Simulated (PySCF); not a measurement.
**PbS: band-structure run (part 2 of 2)**

PbS (Fm-3m, 2 atoms in the cell); Kohn-Sham DFT of a periodic cell in Gaussian orbitals, PBEsol, DZVP-MOLOPT-SR/GTH-PBE, no spin polarisation (PySCF 2.14.0); 4×4×4 k-mesh, fermi-dirac of 0.05 eV. The structure derives from an entry of the Crystallography Open Database. It belongs to a series of runs on one base structure; here: functional = PBEsol.

Geometry of the input (Å; fractional positions):
```
0.0000  2.9657  2.9657
2.9657  0.0000  2.9657
2.9657  2.9657  0.0000
Pb 0.0000  0.0000  0.0000
S  0.5000  0.5000  0.5000
```

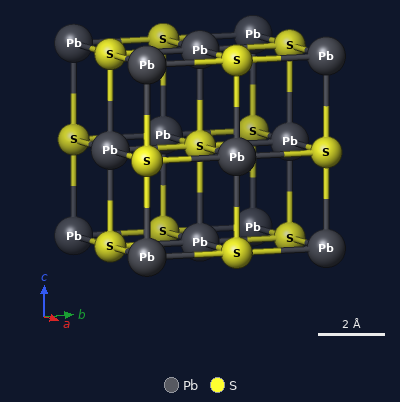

The input geometry (ball-and-stick view of the cell 4 times as large as that of the calculation, set on its symmetry axes, seen slightly off an axis). An atom can appear more than once, as a periodic image.

The program's output, continued:
```
k-points in IBZ                         weights
  0:  0.000000,  0.000000,  0.000000    1/64
  1: -0.000000, -0.000000,  0.250000    1/64
  2: -0.000000, -0.000000,  0.500000    1/64
  3: -0.000000, -0.000000,  0.750000    1/64
  4:  0.000000,  0.250000, -0.000000    1/64
  5:  0.000000,  0.250000,  0.250000    1/64
  6: -0.000000,  0.250000,  0.500000    1/64
  7: -0.000000,  0.250000,  0.750000    1/64
  8:  0.000000,  0.500000, -0.000000    1/64
  9:  0.000000,  0.500000,  0.250000    1/64
 10:  0.000000,  0.500000,  0.500000    1/64
 11: -0.000000,  0.500000,  0.750000    1/64
 12:  0.000000,  0.750000, -0.000000    1/64
 13:  0.000000,  0.750000,  0.250000    1/64
 14:  0.000000,  0.750000,  0.500000    1/64
 15:  0.000000,  0.750000,  0.750000    1/64
 16:  0.250000,  0.000000,  0.000000    1/64
 17:  0.250000,  0.000000,  0.250000    1/64
 18:  0.250000, -0.000000,  0.500000    1/64
 19:  0.250000, -0.000000,  0.750000    1/64
 20:  0.250000,  0.250000,  0.000000    1/64
 21:  0.250000,  0.250000,  0.250000    1/64
 22:  0.250000,  0.250000,  0.500000    1/64
 23:  0.250000,  0.250000,  0.750000    1/64
 24:  0.250000,  0.500000, -0.000000    1/64
 25:  0.250000,  0.500000,  0.250000    1/64
 26:  0.250000,  0.500000,  0.500000    1/64
 27:  0.250000,  0.500000,  0.750000    1/64
 28:  0.250000,  0.750000, -0.000000    1/64
 29:  0.250000,  0.750000,  0.250000    1/64
 30:  0.250000,  0.750000,  0.500000    1/64
 31:  0.250000,  0.750000,  0.750000    1/64
 32:  0.500000,  0.000000,  0.000000    1/64
 33:  0.500000,  0.000000,  0.250000    1/64
 34:  0.500000,  0.000000,  0.500000    1/64
 35:  0.500000, -0.000000,  0.750000    1/64
 36:  0.500000,  0.250000,  0.000000    1/64
 37:  0.500000,  0.250000,  0.250000    1/64
 38:  0.500000,  0.250000,  0.500000    1/64
 39:  0.500000,  0.250000,  0.750000    1/64
 40:  0.500000,  0.500000,  0.000000    1/64
 41:  0.500000,  0.500000,  0.250000    1/64
 42:  0.500000,  0.500000,  0.500000    1/64
 43:  0.500000,  0.500000,  0.750000    1/64
 44:  0.500000,  0.750000, -0.000000    1/64
 45:  0.500000,  0.750000,  0.250000    1/64
 46:  0.500000,  0.750000,  0.500000    1/64
 47:  0.500000,  0.750000,  0.750000    1/64
 48:  0.750000,  0.000000,  0.000000    1/64
 49:  0.750000, -0.000000,  0.250000    1/64
 50:  0.750000,  0.000000,  0.500000    1/64
 51:  0.750000,  0.000000,  0.750000    1/64
 52:  0.750000,  0.250000, -0.000000    1/64
 53:  0.750000,  0.250000,  0.250000    1/64
 54:  0.750000,  0.250000,  0.500000    1/64
 55:  0.750000,  0.250000,  0.750000    1/64
 56:  0.750000,  0.500000,  0.000000    1/64
 57:  0.750000,  0.500000,  0.250000    1/64
 58:  0.750000,  0.500000,  0.500000    1/64
 59:  0.750000,  0.500000,  0.750000    1/64
 60:  0.750000,  0.750000,  0.000000    1/64
 61:  0.750000,  0.750000,  0.250000    1/64
 62:  0.750000,  0.750000,  0.500000    1/64
 63:  0.750000,  0.750000,  0.750000    1/64

******** <class 'pyscf.scf.hf.SmearingKsymAdaptedKRKS_Scanner'> ********
method = SmearingKsymAdaptedKRKS_Scanner
initial guess = minao
damping factor = 0
level_shift factor = 0
DIIS = <class 'pyscf.scf.diis.CDIIS'>
diis_start_cycle = 1
diis_space = 8
diis_damp = 0
SCF conv_tol = 1e-07
SCF conv_tol_grad = None
SCF max_cycles = 60
direct_scf = True
direct_scf_tol = 1e-13

******** PBC SCF flags ********
N kpts (BZ) = 64
N kpts (IBZ) = 64
Exchange divergence treatment (exxdiv) = ewald
    madelung (= occupied orbital energy shift) = 0.1022593157225164
    Total energy shift due to Ewald probe charge = -1/2 * Nelec*madelung = -0.511296578613
DF object = <pyscf.pbc.df.fft.FFTDF object>
XC functionals = pbesol
small_rho_cutoff = 0
Uniform grid, mesh = [31 31 31]
Set gradient conv threshold to 0.000316228
nelec by numeric integration = 9.999999999999998
init E= -13.4148581378607
    sigma = 0.00183747  Optimized mu = 0.237967766054  entropy = 0.0079519308174
nelec by numeric integration = 10.00000000000003
    Total E(T) = -13.7155954178947  Free energy = -13.715610029329  E0 = -13.7156027236119
cycle= 1 E= -13.7155954178947  delta_E= -0.301  |g|=  2.8  |ddm|= 20.2
    sigma = 0.00183747  Optimized mu = 0.173061620682  entropy = 2.99160714085e-07
nelec by numeric integration = 10.000000000000005
    Total E(T) = -13.6242097463894  Free energy = -13.6242097469391  E0 = -13.6242097466643
cycle= 2 E= -13.6242097463894  delta_E= 0.0914  |g|=  4.3  |ddm|= 16.2
    sigma = 0.00183747  Optimized mu = 0.2060839996  entropy = 0.0438621030156
nelec by numeric integration = 10.000000000000025
    Total E(T) = -13.7893158164359  Free energy = -13.7893964117344  E0 = -13.7893561140851
cycle= 3 E= -13.7893158164359  delta_E= -0.165  |g|= 0.188  |ddm|= 8.25
    sigma = 0.00183747  Optimized mu = 0.206500997053  entropy = 0.0734786713891
nelec by numeric integration = 10.000000000000025
    Total E(T) = -13.789624981292  Free energy = -13.7897599961463  E0 = -13.7896924887192
cycle= 4 E= -13.789624981292  delta_E= -0.000309  |g|= 0.00873  |ddm|= 0.591
    sigma = 0.00183747  Optimized mu = 0.206417623993  entropy = 0.072743487834
nelec by numeric integration = 10.000000000000028
    Total E(T) = -13.7896270572033  Free energy = -13.7897607211799  E0 = -13.7896938891916
cycle= 5 E= -13.7896270572033  delta_E= -2.08e-06  |g|= 0.00024  |ddm|= 0.0197
    sigma = 0.00183747  Optimized mu = 0.206408619743  entropy = 0.0727240527438
nelec by numeric integration = 10.000000000000023
    Total E(T) = -13.7896270934865  Free energy = -13.7897607217517  E0 = -13.7896939076191
cycle= 6 E= -13.7896270934865  delta_E= -3.63e-08  |g|= 6.2e-05  |ddm|= 0.000556
    sigma = 0.00183747  Optimized mu = 0.206407438863  entropy = 0.0727049711615
```

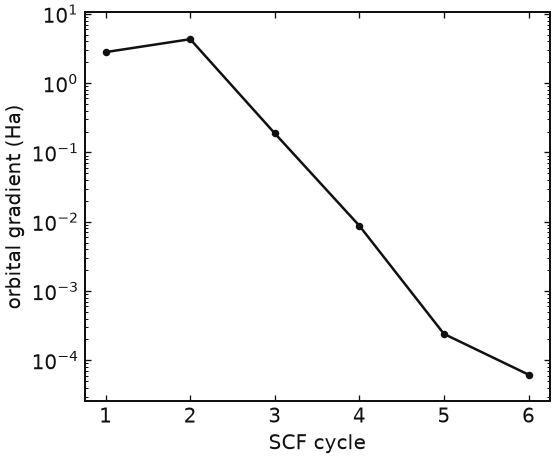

Convergence of the self-consistent field: orbital gradient against the SCF cycle. The residual falls almost steadily, with no more than small rises.

```
nelec by numeric integration = 10.00000000000003
    Total E(T) = -13.7896271284772  Free energy = -13.7897607216806  E0 = -13.7896939250789
Extra cycle  E= -13.7896271284772  delta_E= -3.5e-08  |g|= 0.000106  |ddm|= 0.000432
converged SCF energy = -13.7896271284772
ASE energy = -375.23486686 eV
levels (eV)
k  0.0000  0.0000  0.0000   -8.060 -0.524 3.335 3.335 3.335 10.724 10.724 10.724 12.355 12.355
k -0.0000 -0.0000  0.2500   -7.563 -1.977 3.440 3.440 4.288 7.802 8.626 8.626 12.982 14.070
k -0.0000 -0.0000  0.5000   -6.798 -3.417 3.608 3.608 5.498 5.735 7.364 7.364 14.381 18.619
k -0.0000 -0.0000  0.7500   -7.563 -1.977 3.440 3.440 4.288 7.802 8.626 8.626 12.982 14.070
k  0.0000  0.2500 -0.0000   -7.563 -1.977 3.440 3.440 4.288 7.802 8.626 8.626 12.982 14.070
k  0.0000  0.2500  0.2500   -7.416 -1.744 2.614 2.614 3.680 7.839 10.224 10.448 10.448 15.601
k -0.0000  0.2500  0.5000   -6.707 -2.717 1.583 2.627 3.197 8.301 9.255 9.801 11.988 17.575
k -0.0000  0.2500  0.7500   -6.922 -2.737 1.664 3.491 4.636 6.841 7.850 9.792 14.833 15.113
k  0.0000  0.5000 -0.0000   -6.798 -3.417 3.608 3.608 5.498 5.735 7.364 7.364 14.381 18.619
k  0.0000  0.5000  0.2500   -6.707 -2.717 1.583 2.627 3.197 8.301 9.255 9.801 11.988 17.575
k  0.0000  0.5000  0.5000   -6.573 -1.694 0.136 1.988 1.988 9.136 11.072 11.204 11.204 16.864
k -0.0000  0.5000  0.7500   -6.707 -2.717 1.583 2.627 3.197 8.301 9.255 9.801 11.988 17.575
k  0.0000  0.7500 -0.0000   -7.563 -1.977 3.440 3.440 4.288 7.802 8.626 8.626 12.982 14.070
k  0.0000  0.7500  0.2500   -6.922 -2.737 1.664 3.491 4.636 6.841 7.850 9.792 14.833 15.113
k  0.0000  0.7500  0.5000   -6.707 -2.717 1.583 2.627 3.197 8.301 9.255 9.801 11.988 17.575
k  0.0000  0.7500  0.7500   -7.416 -1.744 2.614 2.614 3.680 7.839 10.224 10.448 10.448 15.601
k  0.2500  0.0000  0.0000   -7.563 -1.977 3.440 3.440 4.288 7.802 8.626 8.626 12.982 14.070
k  0.2500  0.0000  0.2500   -7.416 -1.744 2.614 2.614 3.680 7.839 10.224 10.448 10.448 15.601
k  0.2500 -0.0000  0.5000   -6.707 -2.717 1.583 2.627 3.197 8.301 9.255 9.801 11.988 17.575
k  0.2500 -0.0000  0.7500   -6.922 -2.737 1.664 3.491 4.636 6.841 7.850 9.792 14.833 15.113
k  0.2500  0.2500  0.0000   -7.416 -1.744 2.614 2.614 3.680 7.839 10.224 10.448 10.448 15.601
k  0.2500  0.2500  0.2500   -7.563 -1.977 3.440 3.440 4.288 7.802 8.626 8.626 12.982 14.070
k  0.2500  0.2500  0.5000   -6.922 -2.737 1.664 3.491 4.636 6.841 7.850 9.792 14.833 15.113
k  0.2500  0.2500  0.7500   -6.707 -2.717 1.583 2.627 3.197 8.301 9.255 9.801 11.988 17.575
k  0.2500  0.5000 -0.0000   -6.707 -2.717 1.583 2.627 3.197 8.301 9.255 9.801 11.988 17.575
k  0.2500  0.5000  0.2500   -6.922 -2.737 1.664 3.491 4.636 6.841 7.850 9.792 14.833 15.113
k  0.2500  0.5000  0.5000   -6.707 -2.717 1.583 2.627 3.197 8.301 9.255 9.801 11.988 17.575
k  0.2500  0.5000  0.7500   -6.479 -2.466 0.925 0.925 4.436 7.570 10.214 10.214 14.180 14.180
k  0.2500  0.7500 -0.0000   -6.922 -2.737 1.664 3.491 4.636 6.841 7.850 9.792 14.833 15.113
k  0.2500  0.7500  0.2500   -6.707 -2.717 1.583 2.627 3.197 8.301 9.255 9.801 11.988 17.575
k  0.2500  0.7500  0.5000   -6.479 -2.466 0.925 0.925 4.436 7.570 10.214 10.214 14.180 14.180
k  0.2500  0.7500  0.7500   -6.707 -2.717 1.583 2.627 3.197 8.301 9.255 9.801 11.988 17.575
k  0.5000  0.0000  0.0000   -6.798 -3.417 3.608 3.608 5.498 5.735 7.364 7.364 14.381 18.619
k  0.5000  0.0000  0.2500   -6.707 -2.717 1.583 2.627 3.197 8.301 9.255 9.801 11.988 17.575
k  0.5000  0.0000  0.5000   -6.573 -1.694 0.136 1.988 1.988 9.136 11.072 11.204 11.204 16.864
k  0.5000 -0.0000  0.7500   -6.707 -2.717 1.583 2.627 3.197 8.301 9.255 9.801 11.988 17.575
k  0.5000  0.2500  0.0000   -6.707 -2.717 1.583 2.627 3.197 8.301 9.255 9.801 11.988 17.575
k  0.5000  0.2500  0.2500   -6.922 -2.737 1.664 3.491 4.636 6.841 7.850 9.792 14.833 15.113
k  0.5000  0.2500  0.5000   -6.707 -2.717 1.583 2.627 3.197 8.301 9.255 9.801 11.988 17.575
k  0.5000  0.2500  0.7500   -6.479 -2.466 0.925 0.925 4.436 7.570 10.214 10.214 14.180 14.180
Mulliken charges [ 0.41827 -0.41827]
nelec by numeric integration = 10.00000000000003
k  0.0000  0.0000  0.0000     -8.059   -0.524    3.336    3.336    3.336   10.724   10.724   10.724   12.355   12.355   12.355
k  0.1000  0.0000  0.1000     -7.955   -0.886    3.190    3.190    3.894    9.004   10.453   10.453   11.784   13.300   13.300
k  0.2000  0.0000  0.2000     -7.635   -1.502    2.826    2.826    4.319    7.496   10.352   10.352   10.706   15.288   15.350
k  0.3000  0.0000  0.3000     -7.180   -1.901    2.412    2.412    2.753    8.601    9.828   10.614   10.614   15.948   18.121
k  0.4000  0.0000  0.4000     -6.753   -1.898    0.993    2.101    2.101    9.307   10.266   11.010   11.010   16.589   19.182
k  0.5000  0.0000  0.5000     -6.572   -1.694    0.136    1.988    1.988    9.136   11.072   11.204   11.204   16.864   18.639
k  0.5000  0.1250  0.6250     -6.527   -2.126    0.349    1.633    3.034    9.436    9.518   10.819   11.910   17.673   17.900
k  0.5000  0.2500  0.7500     -6.479   -2.466    0.925    0.925    4.436    7.570   10.215   10.215   14.180   14.180   18.081
k  0.3750  0.3750  0.7500     -6.524   -2.505    0.559    2.467    2.919    8.807    9.567   10.590   11.826   17.727   18.899
k  0.3125  0.3125  0.6250     -6.621   -2.842    1.051    2.982    3.751    7.774    8.513   10.151   13.918   16.132   16.861
k  0.2500  0.2500  0.5000     -6.922   -2.737    1.664    3.491    4.636    6.841    7.850    9.792   14.833   15.113   16.449
k  0.1875  0.1875  0.3750     -7.339   -2.235    2.307    3.718    4.900    6.841    7.908    9.675   13.814   13.837   16.389
k  0.1250  0.1250  0.2500     -7.724   -1.521    2.859    3.608    4.276    8.076    8.738    9.907   12.991   13.069   14.412
k  0.0625  0.0625  0.1250     -7.978   -0.835    3.216    3.417    3.625    9.668    9.959   10.409   12.511   12.570   12.998
k  0.0000  0.0000  0.0000     -8.059   -0.524    3.336    3.336    3.336   10.724   10.724   10.724   12.355   12.355   12.355
k  0.1000  0.1000  0.1000     -7.981   -0.829    3.352    3.352    3.553    9.814   10.130   10.130   12.596   12.679   12.679
k  0.2000  0.2000  0.2000     -7.737   -1.554    3.403    3.403    4.029    8.426    9.107    9.107   12.808   13.483   13.483
k  0.3000  0.3000  0.3000     -7.367   -2.400    3.484    3.484    4.543    7.246    8.201    8.201   13.252   14.795   14.795
k  0.4000  0.4000  0.4000     -6.981   -3.117    3.569    3.569    5.043    6.332    7.585    7.585   13.973   16.677   16.677
k  0.5000  0.5000  0.5000     -6.798   -3.417    3.608    3.608    5.498    5.735    7.364    7.364   14.381   18.619   18.619
k  0.5312  0.4375  0.5312     -6.767   -3.340    3.033    3.456    4.878    6.263    7.609    8.173   14.319   17.151   18.220
k  0.5625  0.3750  0.5625     -6.683   -3.122    1.996    3.113    4.042    7.223    8.208    9.367   13.861   16.136   17.923
k  0.5938  0.3125  0.5938     -6.580   -2.808    1.066    2.750    3.387    8.157    8.922   10.180   12.790   16.688   18.134
k  0.6250  0.2500  0.6250     -6.524   -2.505    0.559    2.467    2.919    8.807    9.567   10.590   11.826   17.727   18.899
k  0.5625  0.2500  0.6875     -6.504   -2.485    0.654    1.578    3.870    8.121    9.819   10.492   12.679   15.949   18.489
k  0.5000  0.2500  0.7500     -6.479   -2.466    0.925    0.925    4.436    7.570   10.215   10.215   14.180   14.180   18.081
k  0.5000  0.3000  0.7000     -6.513   -2.598    1.094    1.209    4.428    7.444   10.024   10.156   14.133   14.155   18.599
k  0.5000  0.3500  0.6500     -6.599   -2.884    1.575    1.925    4.426    7.139    9.343    9.863   14.091   14.548   19.674
k  0.5000  0.4000  0.6000     -6.698   -3.163    2.299    2.806    4.527    6.731    8.362    9.132   14.190   15.632   18.637
k  0.5000  0.4500  0.5500     -6.771   -3.352    3.125    3.443    4.981    6.162    7.601    8.068   14.334   17.229   18.352
k  0.5000  0.5000  0.5000     -6.798   -3.417    3.608    3.608    5.498    5.735    7.364    7.364   14.381   18.619   18.619
k  0.4750  0.4750  0.5500     -6.778   -3.368    3.214    3.508    5.053    6.098    7.524    7.934   14.345   17.496   18.319
k  0.4500  0.4500  0.6000     -6.721   -3.224    2.419    3.261    4.359    6.826    7.941    8.915   14.138   16.347   17.990
k  0.4250  0.4250  0.6500     -6.641   -3.003    1.592    2.963    3.757    7.615    8.492    9.750   13.462   16.211   17.939
k  0.4000  0.4000  0.7000     -6.563   -2.742    0.922    2.685    3.279    8.317    9.061   10.290   12.573   16.899   18.245
k  0.3750  0.3750  0.7500     -6.524   -2.505    0.559    2.467    2.919    8.807    9.567   10.590   11.826   17.727   18.899
k  0.6250  0.2500  0.6250     -6.524   -2.505    0.559    2.467    2.919    8.807    9.567   10.590   11.826   17.727   18.899
k  0.5833  0.1667  0.5833     -6.536   -2.145    0.327    2.207    2.456    9.233   10.321   10.843   11.132   18.192   18.958
k  0.5417  0.0833  0.5417     -6.561   -1.825    0.184    2.043    2.118    9.219   10.946   11.013   11.104   17.233   18.863
k  0.5000  0.0000  0.5000     -6.572   -1.694    0.136    1.988    1.988    9.136   11.072   11.204   11.204   16.864   18.639
```
